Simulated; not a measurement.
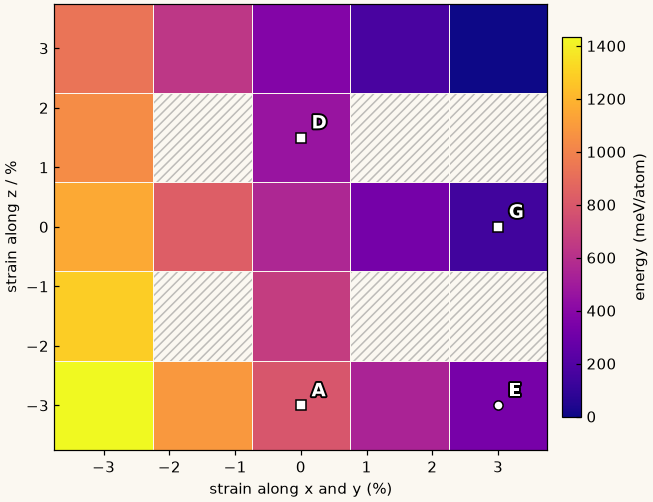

TaN (P6_3mc, No. 186; 4 atoms in the cell). The cell is strained homogeneously, by one strain along x and y and another along z, with fractional coordinates fixed (x along [1 0 0], z along [0 0 1] of the conventional cell). The first coordinate is: strain along x and y; the second: strain along z. The grid has 5 × 5 points. At 6 points there is no value. Energies: meV/atom, counted from the lowest grid point. The reference cell is the one listed in the database, not relaxed at this level. All numbers below come from an electronic-structure code, DFT PBEsol, scalar-relativistic, plane waves, PAW. Settings: cutoff 420 eV, k-mesh 18×18×10 in the order of the run's cell vectors, gaussian smearing 0.15 eV, no spin polarisation.

The picture shows one coloured cell a grid point, hatched blanks where no value was computed, lettered points.

Q: Is D the lowest point of the computed grid?

A: No. D lies 464 meV/atom above the lowest grid point, which is at strain along x and y = 3.0 %, strain along z = 3.0 %.

Q: Rank the lettered points by energy, lowest first.

A: G (141 meV/atom), E (331 meV/atom), D (464 meV/atom), A (790 meV/atom).
